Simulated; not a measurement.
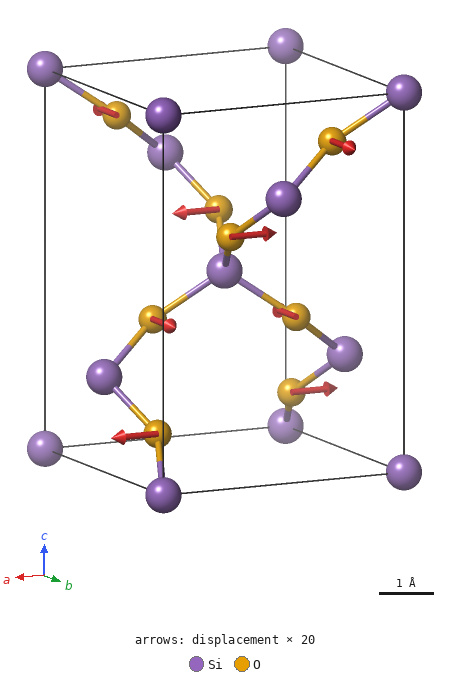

This is a relaxation of a crystal of SiO2 (set up in I-42d). The starting structure is drawn; red arrows show the displacements (the part carried along by the change of the cell is left out), magnified 20 times.

Style: ball-and-stick. Shown: the cell of the calculation, from a free direction.

Case: biaxial strain in the a-b plane of +1.5 %; c and atoms relaxed.

The calculation used DFT LDA, scalar-relativistic, plane waves, PAW. Settings: plane-wave cutoff 420 eV; k-point mesh 6 × 6 × 4; occupations gaussian; smearing width 0.02 eV; no spin polarisation; cell relaxed at fixed a, b, gamma; force threshold 0.008 eV/Å; at most 40 steps.

**Atoms of which element are displaced furthest, and by how much?**

Oxygen: up to 0.048 Å, against 0.000 Å for silicon.

**Describe the change and its energy.**

The energy falls by 3.5 meV per atom in 6 accepted moves (8 points after the start). Largest force component: 0.25 eV/Å at the start, under 0.0001 eV/Å at the end. The pressure goes from −3.40 to −0.36 GPa. At 2 points the geometry stayed and the basis and grid were re-selected for the new cell (energy shift of 0.2 meV per atom at most each time). The largest moves relative to the cell, 0.048 Å, are those of O atoms. Si stays in place. Cell: a = b unchanged at 5.003 Å, c 7.223 → 7.250 Å (+0.4 %). Volume +0.4 %. Near-neighbour distances that change, for instance: O–Si 1.619 → 1.607 Å. Bond angles that change, for instance: Si–O–Si 144.6° → 147.9°. The space group stays I-42d (No. 122).

Run time: the LDA cell relaxation behind this (12 atoms in its input) took 3.7 min of wall time on one thread of Intel Xeon Platinum 8375C (Ice Lake), with a peak memory of 0.52 GiB. Launch command: `dft run input.yaml --threads 1 --pin off --max-ram 2560MiB --backend cpu --events-out ev --progress --plain --runs-dir out`. The host was shared, so the time is rough. The program was a development build.
